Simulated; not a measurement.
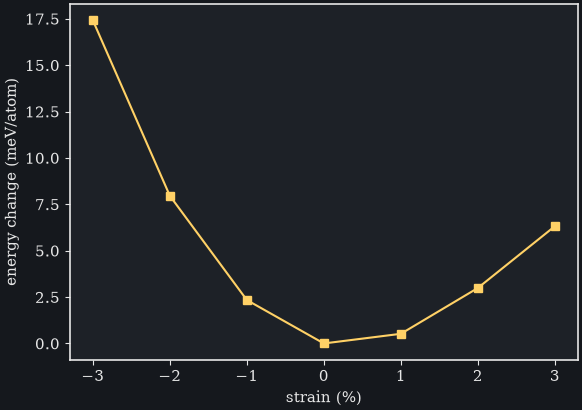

The figure shows the energy change against strain.

Method: energy, stress and cell of a relaxed crystal along a series of strains, atoms and what the cell freedom names relaxed within the symmetry; stress is positive in compression; plane waves with PAW datasets, Γ-centred k mesh; energies extrapolated to zero smearing. Level: PBE, no spin polarisation.

### For which of these solids was it computed?
A. ScAg, Pm-3m (No. 221), 20.3 Å³/atom, strain kind biaxial ab
B. HfS, P-6m2 (No. 187), 17.3 Å³/atom, strain kind biaxial ab
C. Hg, R-3m (No. 166), 29.1 Å³/atom, strain kind isotropic

C, Hg: energy change from 0.00 meV/atom to 17.42 meV/atom. The others give: HfS, energy change from 0.00 meV/atom to 24.90 meV/atom; ScAg, energy change from 0.00 meV/atom to 24.61 meV/atom.

For Hg, limits of the calculation: given cell holds a small stress on this mesh.

Wall times with 2 atoms in the input: PBE single point (9 runs), 2.9 to 28 s each; PBE cell relaxation (12 runs), 26 to 67 s each. They ran on one thread (processor not recorded). This isn't a like-for-like benchmark. The program was a development build.
